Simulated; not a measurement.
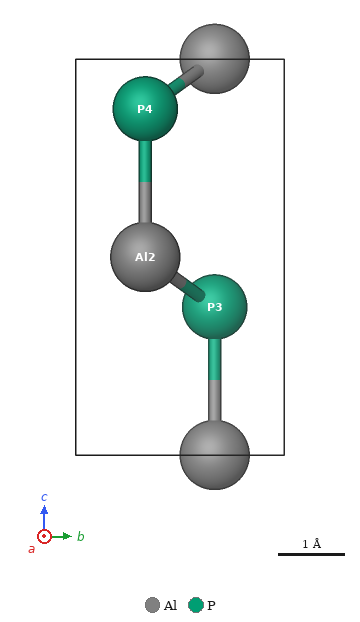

Fig. 1: The structure as given in the input (ball-and-stick view of the cell of the calculation, along the a axis; atoms are numbered from 1 in the order of the input).

## Geometry relaxation, with input and output: AlP (part 1 of 2)

AlP (P6₃mc, 4 atoms in the cell), computed with DFT LDA, scalar-relativistic, plane waves, PAW.

The structure derives from a Materials Project entry. The run did not end well. It belongs to a series of runs on one base structure; here: elastic and piezoelectric constants, atoms relaxed. Figures and captions count atoms from 1; the log counts them from 0 in places.

The program's output
```
Engine: dft, x86_64-unknown-linux-gnu
Pseudopotentials: kind: paw
Pseudopotential: Al, paw, valence charge 3, recommended cutoff 420 eV (normal), Al.paw
Pseudopotential: P, paw, valence charge 5, recommended cutoff 420 eV (normal), P.paw
Functional definition: SPW92
  exchange = slater_x
  correlation = pw_c
Crystal: 4 atoms, lattice volume = 69.169 Å³
Basis set: ecut = 420 eV, 1317 PW (Γ)
Bands: 12, of which v1, the nominal top of the filled ones, is band 8 counted from 1 (7 counted from 0)
Symmetry: 12 space group operations
Space group: P63mc (ITA 186), of the structure as read, at distance tolerance 4.1e-5 Å
k-points: 76 of 864 (time reversal used)
Non-local potential: Al, projectors of the file, l = 0: 2, l = 1: 2, l = 2: 1
Non-local potential: P, projectors of the file, l = 0: 2, l = 1: 2, l = 2: 2
PAW form: soft (Blöchl's): semilocal exchange-correlation on the pseudo side does not see the compensation charge
PAW frozen core: Al, regenerated for the run's functional, and the local potential with it (the file was generated under x = pbe(κ = 0.804, μ = 0.2195149727645171), c = pbe(β = 0.06672455060314922))
PAW frozen core: P, regenerated for the run's functional, and the local potential with it (the file was generated under x = pbe(κ = 0.804, μ = 0.2195149727645171), c = pbe(β = 0.06672455060314922))
PAW one-centre angular grid: Al, 110 points (default); XC on 64 Gauss nodes
PAW one-centre angular grid: P, 110 points (default); XC on 64 Gauss nodes
Initial density: superposition of atomic densities (neutral atoms: chi_scale 0, normalization atom), corrected by the library's trained network
Initial wavefunctions: pseudopotential atomic-orbital guess
Functional: x = slater, c = lda
SCF iter   1: F=—  HF=-2479.526414 eV  |F-HF|=—  |Δ(HF+E_count)|=         —  Δρ=4.12e-3  dr2=9.24e-3  ethr=1.77e-3  ⟨swp⟩=5.3  Hψ=5745  notcnv=0  defer=136
preconditioner: auto → none  [insulator: Δε(μ)=1.549 eV  Ē_g=8.978 eV  n_scr=10 (ndim 8)  ℏωp=17.9 eV  f_vac=0.000  ε∞_Penn≈5.0]
SCF iter   2: F=—  HF=-2479.523257 eV  |F-HF|=—  |Δ(HF+E_count)|=   3.16e-3  Δρ=1.89e-3  dr2=1.32e-3  ethr=5.78e-5  ⟨swp⟩=2.8  Hψ=2148  notcnv=0  defer=149
SCF iter   3: F=—  HF=-2479.522957 eV  |F-HF|=—  |Δ(HF+E_count)|=   3.00e-4  Δρ=3.70e-4  dr2=7.59e-5  ethr=8.23e-6  ⟨swp⟩=3.0  Hψ=1658  notcnv=0  defer=148
SCF iter   4: F=—  HF=-2479.522944 eV  |F-HF|=—  |Δ(HF+E_count)|=   1.24e-5  Δρ=3.39e-5  dr2=5.42e-7  ethr=4.74e-7  ⟨swp⟩=2.5  Hψ=1546  notcnv=0  defer=142
SCF iter   5: F=—  HF=-2479.522945 eV  |F-HF|=—  |Δ(HF+E_count)|=   4.64e-7  Δρ=5.74e-6  dr2=1.25e-8  ethr=3.39e-9  ⟨swp⟩=2.6  Hψ=1586  notcnv=0  defer=136
SCF iter   6: F=—  HF=-2479.522945 eV  |F-HF|=—  |Δ(HF+E_count)|=  9.45e-10  Δρ=1.01e-6  dr2=1.00e-9  ethr=7.84e-11  ⟨swp⟩=2.0  Hψ=1531  notcnv=0  defer=136
SCF iter   7: F=—  HF=-2479.522945 eV  |F-HF|=—  |Δ(HF+E_count)|=  3.77e-10  Δρ=2.71e-7  dr2=7.97e-11  ethr=6.25e-12  ⟨swp⟩=2.7  Hψ=1579  notcnv=0  defer=134
SCF iter   8: F=—  HF=-2479.522945 eV  |F-HF|=—  |Δ(HF+E_count)|=  3.18e-11  Δρ=4.22e-8  dr2=1.69e-12  ethr=4.98e-13 (applied; sched 1.00e-12)  ⟨swp⟩=2.1  Hψ=1455  notcnv=0  defer=134
SCF iter   9: F=-2479.522945 eV  HF=-2479.522945 eV  |F-HF|=0.00e0  |Δ(HF+E_count)|=  9.09e-13  Δρ=7.01e-9  dr2=8.97e-15  ethr=1.00e-12  ⟨swp⟩=9.9  Hψ=6869  notcnv=0
SCF 1 converged in 9 iterations: F = -2479.522945 eV  dr2 = 8.97e-15
  greatest PAW one-centre occupation: 0.784 electrons in one spin orbital (limit 2), on the P atom at site 3 (counted from 0), in its partial waves of l = 0
Crystal: 4 atoms, lattice volume = 69.031 Å³
Symmetry: 4 space group operations
k-points: 172 of 864 (time reversal used)
Initial density: handed on by an earlier stage of this run
Initial wavefunctions: pseudopotential atomic-orbital guess (no wavefunctions were taken with the density)
iter 1 solved again at ethr=3.72e-6 eV; its pass at ethr=3.10e-3 eV (dr2=5.96e-4 eV) is discarded
SCF iter   1: F=—  HF=-2479.507399 eV  |F-HF|=—  |Δ(HF+E_count)|=         —  Δρ=7.69e-4  dr2=6.11e-4  ethr=3.72e-6  ⟨swp⟩=2.9  Hψ=18143  notcnv=0  defer=344
preconditioner: auto → none  [insulator: Δε(μ)=1.552 eV  Ē_g=8.991 eV  n_scr=10 (ndim 8)  ℏωp=17.9 eV  f_vac=0.000  ε∞_Penn≈5.0]
SCF iter   2: F=—  HF=-2479.507149 eV  |F-HF|=—  |Δ(HF+E_count)|=   2.50e-4  Δρ=1.97e-4  dr2=3.26e-5  ethr=3.72e-6  ⟨swp⟩=2.6  Hψ=3415  notcnv=0  defer=344
SCF iter   3: F=—  HF=-2479.507134 eV  |F-HF|=—  |Δ(HF+E_count)|=   1.43e-5  Δρ=4.90e-5  dr2=1.25e-6  ethr=2.04e-7  ⟨swp⟩=2.4  Hψ=3455  notcnv=0  defer=304
SCF iter   4: F=—  HF=-2479.507134 eV  |F-HF|=—  |Δ(HF+E_count)|=   8.56e-8  Δρ=1.20e-5  dr2=4.81e-8  ethr=7.84e-9  ⟨swp⟩=2.6  Hψ=3450  notcnv=0  defer=297
SCF iter   5: F=—  HF=-2479.507134 eV  |F-HF|=—  |Δ(HF+E_count)|=   2.35e-8  Δρ=1.93e-6  dr2=2.85e-9  ethr=3.00e-10  ⟨swp⟩=2.2  Hψ=3452  notcnv=0  defer=296
SCF iter   6: F=—  HF=-2479.507134 eV  |F-HF|=—  |Δ(HF+E_count)|=   1.14e-9  Δρ=3.01e-7  dr2=4.86e-11  ethr=1.78e-11  ⟨swp⟩=2.2  Hψ=3263  notcnv=0  defer=293
SCF iter   7: F=—  HF=-2479.507134 eV  |F-HF|=—  |Δ(HF+E_count)|=  1.05e-11  Δρ=4.23e-8  dr2=1.21e-12  ethr=3.04e-13 (applied; sched 1.00e-12)  ⟨swp⟩=2.1  Hψ=3463  notcnv=0  defer=293
SCF iter   8: F=-2479.507134 eV  HF=-2479.507134 eV  |F-HF|=4.55e-13  |Δ(HF+E_count)|=  4.55e-13  Δρ=8.47e-9  dr2=4.29e-14  ethr=1.00e-12  ⟨swp⟩=5.2  Hψ=7926  notcnv=0
SCF 2 converged in 8 iterations: F = -2479.507134 eV  dr2 = 4.29e-14
relax step   1: F+E_penalty+E_count = -2479.50713442 eV  Δ(F+E_penalty+E_count) = +0.000e0 eV  max|allowed force component| = 2.864e-2 eV/Å  Δτ_max = 0.0000 Å  (8 SCF iters, accepted)
Initial wavefunctions: those handed on with the density
iter 1 solved again at ethr=4.79e-8 eV; its pass at ethr=3.10e-3 eV (dr2=7.66e-6 eV) is discarded
SCF iter   1: F=—  HF=-2479.507204 eV  |F-HF|=—  |Δ(HF+E_count)|=         —  Δρ=1.03e-4  dr2=8.90e-6  ethr=4.79e-8  ⟨swp⟩=2.8  Hψ=12318  notcnv=0  defer=310
preconditioner: auto → none  [insulator: Δε(μ)=1.546 eV  Ē_g=8.995 eV  n_scr=10 (ndim 8)  ℏωp=17.9 eV  f_vac=0.000  ε∞_Penn≈5.0]
SCF iter   2: F=—  HF=-2479.507201 eV  |F-HF|=—  |Δ(HF+E_count)|=   3.42e-6  Δρ=3.48e-5  dr2=4.62e-7  ethr=4.79e-8  ⟨swp⟩=2.2  Hψ=3146  notcnv=0  defer=272
SCF iter   3: F=—  HF=-2479.507201 eV  |F-HF|=—  |Δ(HF+E_count)|=   2.93e-7  Δρ=1.22e-5  dr2=5.33e-8  ethr=2.89e-9  ⟨swp⟩=1.7  Hψ=2293  notcnv=0  defer=295
SCF iter   4: F=—  HF=-2479.507201 eV  |F-HF|=—  |Δ(HF+E_count)|=   6.51e-9  Δρ=5.37e-7  dr2=2.09e-10  ethr=3.33e-10  ⟨swp⟩=1.8  Hψ=2546  notcnv=0  defer=293
SCF iter   5: F=—  HF=-2479.507201 eV  |F-HF|=—  |Δ(HF+E_count)|=  4.14e-11  Δρ=1.56e-7  dr2=1.29e-11  ethr=1.30e-12  ⟨swp⟩=2.8  Hψ=3968  notcnv=0  defer=291
SCF iter   6: F=—  HF=-2479.507201 eV  |F-HF|=—  |Δ(HF+E_count)|=  5.00e-12  Δρ=2.98e-8  dr2=7.74e-13  ethr=8.04e-14 (applied; sched 1.00e-12)  ⟨swp⟩=2.3  Hψ=3420  notcnv=0  defer=291
SCF iter   7: F=-2479.507201 eV  HF=-2479.507201 eV  |F-HF|=0.00e0  |Δ(HF+E_count)|=  4.55e-13  Δρ=4.60e-9  dr2=1.70e-14  ethr=1.00e-12  ⟨swp⟩=5.3  Hψ=7901  notcnv=0
SCF 3 converged in 7 iterations: F = -2479.507201 eV  dr2 = 1.70e-14
relax step   2: F+E_penalty+E_count = -2479.50720106 eV  Δ(F+E_penalty+E_count) = -6.664e-5 eV  max|allowed force component| = 1.176e-2 eV/Å  Δτ_max = 0.0011 Å  (7 SCF iters, accepted)
SCF iter   1: F=—  HF=-2479.507219 eV  |F-HF|=—  |Δ(HF+E_count)|=         —  Δρ=1.06e-4  dr2=7.99e-6  ethr=7.23e-7  ⟨swp⟩=4.7  Hψ=9499  notcnv=0  defer=344
preconditioner: auto → none  [insulator: Δε(μ)=1.544 eV  Ē_g=8.995 eV  n_scr=10 (ndim 8)  ℏωp=17.9 eV  f_vac=0.000  ε∞_Penn≈5.0]
SCF iter   2: F=—  HF=-2479.507216 eV  |F-HF|=—  |Δ(HF+E_count)|=   2.88e-6  Δρ=4.19e-5  dr2=6.70e-7  ethr=5.00e-8  ⟨swp⟩=2.2  Hψ=4271  notcnv=0  defer=287
SCF iter   3: F=—  HF=-2479.507217 eV  |F-HF|=—  |Δ(HF+E_count)|=   6.35e-7  Δρ=1.24e-5  dr2=5.68e-8  ethr=4.19e-9  ⟨swp⟩=1.2  Hψ=2161  notcnv=0  defer=224
SCF iter   4: F=—  HF=-2479.507217 eV  |F-HF|=—  |Δ(HF+E_count)|=   7.98e-9  Δρ=5.60e-7  dr2=1.56e-10  ethr=3.55e-10  ⟨swp⟩=2.0  Hψ=2728  notcnv=0  defer=222
SCF iter   5: F=—  HF=-2479.507217 eV  |F-HF|=—  |Δ(HF+E_count)|=  5.00e-11  Δρ=1.46e-7  dr2=1.17e-11  ethr=9.76e-13 (applied; sched 1.00e-12)  ⟨swp⟩=2.8  Hψ=3918  notcnv=0  defer=221
SCF iter   6: F=—  HF=-2479.507217 eV  |F-HF|=—  |Δ(HF+E_count)|=  3.64e-12  Δρ=2.47e-8  dr2=4.50e-13  ethr=7.29e-14 (applied; sched 1.00e-12)  ⟨swp⟩=2.3  Hψ=3487  notcnv=0  defer=221
SCF iter   7: F=-2479.507217 eV  HF=-2479.507217 eV  |F-HF|=4.55e-13  |Δ(HF+E_count)|=    0.00e0  Δρ=4.06e-9  dr2=1.17e-14  ethr=1.00e-12  ⟨swp⟩=5.2  Hψ=7864  notcnv=0
SCF 4 converged in 7 iterations: F = -2479.507217 eV  dr2 = 1.17e-14
relax step   3: F+E_penalty+E_count = -2479.50721653 eV  Δ(F+E_penalty+E_count) = -1.547e-5 eV  max|allowed force component| = 1.295e-3 eV/Å  Δτ_max = 0.0012 Å  (7 SCF iters, accepted)
SCF iter   1: F=—  HF=-2479.507221 eV  |F-HF|=—  |Δ(HF+E_count)|=         —  Δρ=9.17e-5  dr2=4.05e-6  ethr=5.48e-7  ⟨swp⟩=4.3  Hψ=9353  notcnv=0  defer=343
preconditioner: auto → none  [insulator: Δε(μ)=1.545 eV  Ē_g=8.995 eV  n_scr=10 (ndim 8)  ℏωp=17.9 eV  f_vac=0.000  ε∞_Penn≈5.0]
SCF iter   2: F=—  HF=-2479.507219 eV  |F-HF|=—  |Δ(HF+E_count)|=   1.36e-6  Δρ=4.21e-5  dr2=6.75e-7  ethr=2.53e-8  ⟨swp⟩=1.6  Hψ=3638  notcnv=0  defer=253
SCF iter   3: F=—  HF=-2479.507219 eV  |F-HF|=—  |Δ(HF+E_count)|=   1.04e-7  Δρ=5.62e-6  dr2=1.72e-8  ethr=4.22e-9  ⟨swp⟩=1.5  Hψ=2249  notcnv=0  defer=211
SCF iter   4: F=—  HF=-2479.507219 eV  |F-HF|=—  |Δ(HF+E_count)|=   3.49e-9  Δρ=5.99e-7  dr2=1.23e-10  ethr=1.08e-10  ⟨swp⟩=2.2  Hψ=3325  notcnv=0  defer=211
SCF iter   5: F=—  HF=-2479.507219 eV  |F-HF|=—  |Δ(HF+E_count)|=  4.73e-11  Δρ=7.53e-8  dr2=2.38e-12  ethr=7.68e-13 (applied; sched 1.00e-12)  ⟨swp⟩=2.3  Hψ=3533  notcnv=0  defer=211
SCF iter   6: F=-2479.507219 eV  HF=-2479.507219 eV  |F-HF|=0.00e0  |Δ(HF+E_count)|=  9.09e-13  Δρ=9.09e-9  dr2=6.67e-14  ethr=1.00e-12  ⟨swp⟩=5.7  Hψ=8111  notcnv=0
SCF 5 converged in 6 iterations: F = -2479.507219 eV  dr2 = 6.67e-14
relax step   4: F+E_penalty+E_count = -2479.50721930 eV  Δ(F+E_penalty+E_count) = -2.773e-6 eV  max|allowed force component| = 1.436e-3 eV/Å  Δτ_max = 0.0010 Å  (6 SCF iters, accepted)
SCF iter   1: F=—  HF=-2479.507226 eV  |F-HF|=—  |Δ(HF+E_count)|=         —  Δρ=1.69e-4  dr2=1.33e-5  ethr=8.78e-7  ⟨swp⟩=5.0  Hψ=9635  notcnv=0  defer=344
preconditioner: auto → none  [insulator: Δε(μ)=1.548 eV  Ē_g=8.995 eV  n_scr=10 (ndim 8)  ℏωp=17.9 eV  f_vac=0.000  ε∞_Penn≈5.0]
SCF iter   2: F=—  HF=-2479.507223 eV  |F-HF|=—  |Δ(HF+E_count)|=   3.18e-6  Δρ=7.79e-5  dr2=2.31e-6  ethr=8.31e-8  ⟨swp⟩=1.6  Hψ=3633  notcnv=0  defer=338
SCF iter   3: F=—  HF=-2479.507222 eV  |F-HF|=—  |Δ(HF+E_count)|=   7.62e-7  Δρ=9.34e-6  dr2=5.24e-8  ethr=1.44e-8  ⟨swp⟩=1.4  Hψ=2225  notcnv=0  defer=270
SCF iter   4: F=—  HF=-2479.507222 eV  |F-HF|=—  |Δ(HF+E_count)|=   3.09e-7  Δρ=1.12e-6  dr2=4.26e-10  ethr=3.28e-10  ⟨swp⟩=2.2  Hψ=3242  notcnv=0  defer=290
SCF iter   5: F=—  HF=-2479.507222 eV  |F-HF|=—  |Δ(HF+E_count)|=  1.27e-10  Δρ=1.44e-7  dr2=8.88e-12  ethr=2.66e-12  ⟨swp⟩=2.3  Hψ=3529  notcnv=0  defer=290
SCF iter   6: F=—  HF=-2479.507222 eV  |F-HF|=—  |Δ(HF+E_count)|=  4.55e-13  Δρ=1.38e-8  dr2=1.57e-13  ethr=5.55e-14 (applied; sched 1.00e-12)  ⟨swp⟩=2.6  Hψ=3563  notcnv=0  defer=290
SCF iter   7: F=-2479.507222 eV  HF=-2479.507222 eV  |F-HF|=9.09e-13  |Δ(HF+E_count)|=  9.09e-13  Δρ=4.38e-9  dr2=1.89e-14  ethr=1.00e-12  ⟨swp⟩=5.0  Hψ=7500  notcnv=0
SCF 6 converged in 7 iterations: F = -2479.507222 eV  dr2 = 1.89e-14
relax step   5: F+E_penalty+E_count = -2479.50722220 eV  Δ(F+E_penalty+E_count) = -2.898e-6 eV  max|allowed force component| = 1.863e-4 eV/Å  Δτ_max = 0.0018 Å  (7 SCF iters, accepted)
```

The LDA elastic-constant run behind this (4 atoms in its input) was stopped at its time limit after 5 min of wall time on one thread of AMD EPYC 7571, with a peak memory of 0.6 GiB. Command: `dft run input.yaml --threads 1 --pin off --max-ram 3072MiB --backend cpu --events-out ev --progress --plain --runs-dir out`. The host was shared, and the program was a development build.
